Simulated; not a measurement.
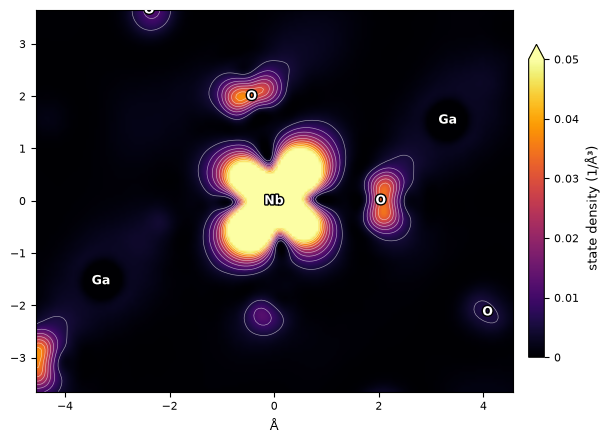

*Nb on a gallium site in Ga2O3 (40-site supercell, relaxed). Density of the Kohn–Sham states between −0.25 and +0.25 eV from the Fermi level, scaled to one electron: a map on a plane through the defect site (centre) and two of its neighbours; periodic copies of the defect may show near the edges.*

Host space group R-3c; k mesh 3×3×3, Gaussian smearing of 0.05 eV; spin-polarised. The host cell comes from a database of computed structures, not from a measurement. Periodic copies of the defect are only 7.3 Å apart, so its states may overlap. The defect started at one place with small seeded moments; other sites and spin states weren't tried.

Method: DFT PBE, scalar-relativistic, plane waves, PAW.

The plotted fields are those of the smooth pseudo-waves, so they aren't physical inside the PAW spheres.

Describe this state.

The summed density of these states is localised: about 75 % of it stands above the even share that like atoms far from the site hold, and about 75 % lies on the seven atoms within 2.2 Å of the site, out of 40. The largest shares are on the Nb atom at the site (50 %).
Shares are sums over atomic cells sized by the Bader volumes.
Projected on a minimal set of atomic orbitals, a measure other than the cells, its character is Nb 4d (65 %), O 2p (15 %) and Ga 4s (10 %).
The window holds 2.5 one-electron states a cell.
The perfect supercell's gap on this k mesh is 2.8 eV (semilocal functionals narrow gaps, and a coarse mesh can miss the band edges).

Timing: 4 timed runs behind this (inputs of 40 atoms) took 7.3 s to 8.6 min of wall time each, on 4 threads of Intel Xeon Platinum 8259CL (Skylake/Cascade Lake). Launch command: `dft run input.yaml --threads 4 --pin off --max-ram 10240MiB --backend cpu --events-out ev --progress --plain --runs-dir out`. The machines were shared, and the program was a development build.
